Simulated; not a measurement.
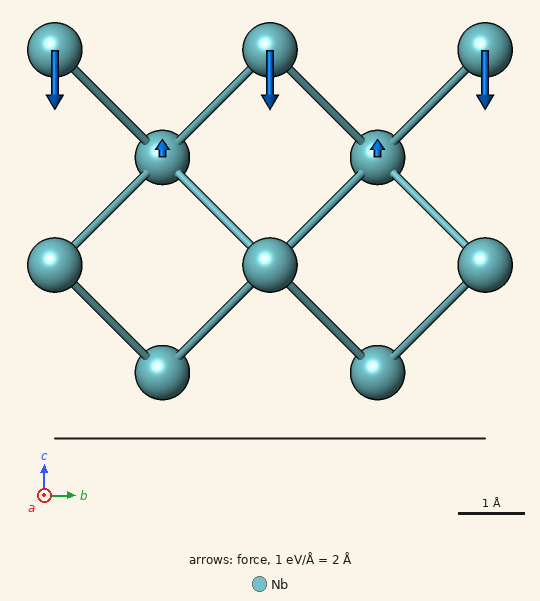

Starting geometry of a slab of composition Nb (cut from the Im-3m phase) with the computed forces as blue arrows. A ball-and-stick model of the cell of the calculation, outlined in the plane, without the vacuum, seen along the a axis.

Case: clean slab, lower planes held. The slab is the (1 0 0) face of Nb. 8 atoms are held fixed.

All numbers below come from DFT PBE+D3(BJ), scalar-relativistic, plane waves, PAW. (plane-wave cutoff 420 eV; k-point mesh 3 × 3 × 1; occupations gaussian; smearing width 0.1 eV; no spin polarisation; dipole correction; atoms relaxed in a fixed cell; force threshold 0.03 eV/Å; at most 70 steps)

> Is this structure relaxed? If not, where do the atoms go?

It isn't relaxed: the largest force vector, on Nb atoms, is 0.46 eV/Å. The atoms end up moving mostly along the starting forces (cosine between the two patterns 0.90). The largest moves, 0.096 Å, are those of Nb atoms. The cell stays as it was. Some distances before and after: Nb–Nb 3.267 → 3.170 Å, Nb–Nb 2.829 → 2.783 Å, Nb–Nb 3.267 → 3.252 Å, Nb–Nb 2.829 → 2.821 Å. Among the angles between lasting bonds that change: Nb–Nb–Nb 109.5° → 112.2°. After 2 accepted moves (3 points after the start) the energy has fallen by 88.5 meV per cell of the calculation. Largest force component left free by the constraints: 0.46 eV/Å at the start, 0.009 eV/Å at the end. The line search rejected the trial step at point 1 of the run, counted from 0.

Timing: a run of the PBE+D3(BJ) relaxation behind this (16 atoms in its input) needed 52 s (wall time) on 4 threads of Arm Neoverse V1, with a peak memory of 1.6 GiB. Command: `dft run input.yaml --threads 4 --pin off --max-ram 10240MiB --backend cpu --events-out ev --progress --plain --runs-dir out`. The host was shared, so the time is rough. The program was a development build.
